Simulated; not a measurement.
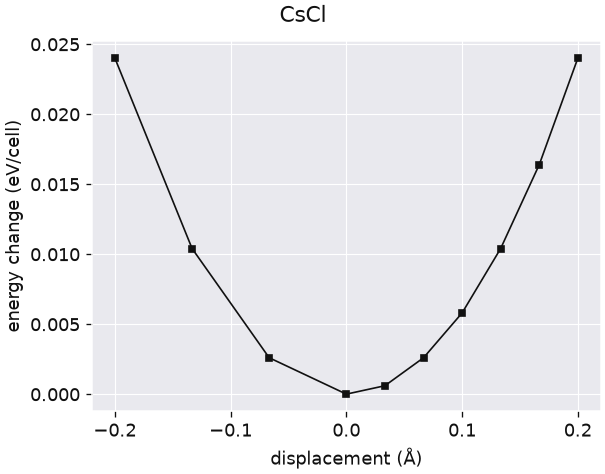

Plotted: energy change against displacement for CsCl, space group Fm-3m (No. 225).

Starting cell:
```xyz
8
Lattice="7.0139 0.0000 0.0000 0.0000 -7.0139 0.0000 0.0000 0.0000 -7.0139" Properties=species:S:1:pos:R:3 pbc="T T T"
Cs    0.0000    0.0000    0.0000
Cs    3.5069   -3.5069    0.0000
Cs    3.5069    0.0000   -3.5069
Cs    0.0000   -3.5069   -3.5069
Cl    3.5069    0.0000    0.0000
Cl    0.0000   -3.5069    0.0000
Cl    0.0000    0.0000   -3.5069
Cl    3.5069   -3.5069   -3.5069
```

Method: one atom of a crystal moved along a line, all else fixed, by plane-wave density functional theory with PAW datasets, free energies less that of the undisturbed cell, pressure positive in compression; scalar-relativistic. Level: r2SCAN, no spin polarisation.

wave cutoff 500 eV; k mesh 4×4×4; occupations Gaussian; smearing width 0.05 eV; k shift (0, 0, 0) (mesh steps); start relaxed; moved atom 5; direction (1, 0, 0) (Cartesian unit vector).

The points at displacement −0.1333, 0.0667 and 0.2 follow from computed ones by symmetry.

From this curve and the settings, what does the calculation give for the force along the direction (sum over moved atoms), pressure and gap on the k mesh at the same points?

The force along the direction (sum over moved atoms) falls from 0.2521 eV/Å at displacement −0.2000 Å to −0.2521 eV/Å at 0.2000 Å, and changes sign near 0.000 Å. The pressure goes from −0.005 GPa at displacement −0.2000 Å to −0.005 GPa at 0.2000 Å, not monotonically, with a low of −0.044 GPa at 0.0000 Å. The gap on the k mesh stays open and runs from 5.469 eV at displacement −0.2000 Å to 5.469 eV at 0.2000 Å, with its largest value, 5.475 eV, at 0.0000 Å.

```tsv
displacement (Å)	force along the direction (sum over moved atoms) (eV/Å)	pressure (GPa)	gap on the k mesh (eV)
-0.2000	0.2521	-0.005	5.469
-0.1333	0.1593	-0.027	5.472
-0.0667	0.0771	-0.040	5.474
0.0000	0.0000	-0.044	5.475
0.0333	-0.0382	-0.043	5.475
0.0667	-0.0771	-0.040	5.474
0.1000	-0.1172	-0.034	5.473
0.1333	-0.1593	-0.027	5.472
0.1667	-0.2041	-0.017	5.471
0.2000	-0.2521	-0.005	5.469
```

Time and hardware: 7 of the runs behind this (r2SCAN single point; inputs of 8 atoms) took 26 to 50 s of wall time each (median 50 s), on one thread (processor not recorded). The program was a development build.
